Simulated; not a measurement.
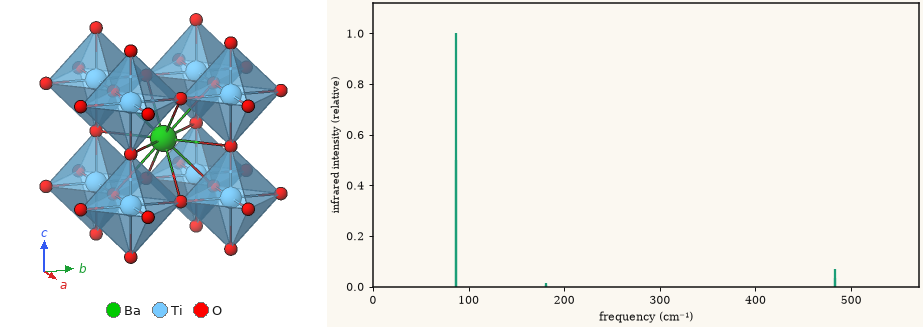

The picture above shows the infrared spectrum of the zone-centre phonons for BaTiO₃, space group Pm-3m (No. 221). The spectrum is scaled to its strongest line. These are zero-field (TO) frequencies; inactive modes don't show. The conventional cell is drawn beside the plot.

The given structure:
```yaml
crystal:
  lattice:
    - [2.80666, 1.62043, 2.29162]
    - [-2.80666, 1.62043, 2.29162]
    - [0.00000, -3.24086, 2.29162]
  atoms:
    - { symbol: Ba, position: [0.99575, 0.99575, 0.99575] }
    - { symbol: Ti, position: [0.49572, 0.49572, 0.49572] }
    - { symbol: O, position: [0.49574, 0.49574, 0.99575] }
    - { symbol: O, position: [0.49574, 0.99575, 0.49574] }
    - { symbol: O, position: [0.99575, 0.49574, 0.49574] }
```

Method: infrared-active and silent optical phonons at the zone centre of an insulator with atoms at rest in the given cell, intensity summed over the level, zero macroscopic field, imaginary frequencies are negative; PAW. Level: PBE+U, no spin polarisation. Hubbard U_eff: Ti d 4 eV.

wave cutoff 420 eV; k mesh 8×8×8; occupations fixed; pressure 8 GPa.

This calculation gives: strongest infrared line 86.4 cm⁻¹ and highest clear line 483.3 cm⁻¹.

Now the cell is compressed by 7.1 % in volume, to 11.61 Å³/atom, with shape and atoms relaxed (pressure 25 GPa against 8). Predict the effect.

The strongest infrared line rises from 86.4 to 229.0 cm⁻¹ (+165 %) and the highest clear line rises from 483.3 to 556.1 cm⁻¹ (+15 %). The shift of the strongest infrared line amounts to a Grüneisen parameter of 13.17.

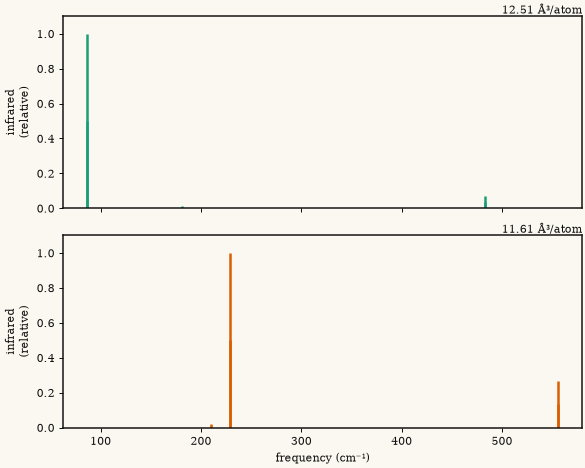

The two results together.

Of two timed runs behind this (PBE+U phonon), the shorter took 7.3 min of wall time and the longer 8.6 min, on 2 threads of Arm Neoverse V1. Launch command: `dft run input.yaml --threads 2 --pin off --max-ram 7168MiB --backend cpu --events-out ev --progress --plain --runs-dir out`. The hosts were shared, so the times are rough. The program was a development build.
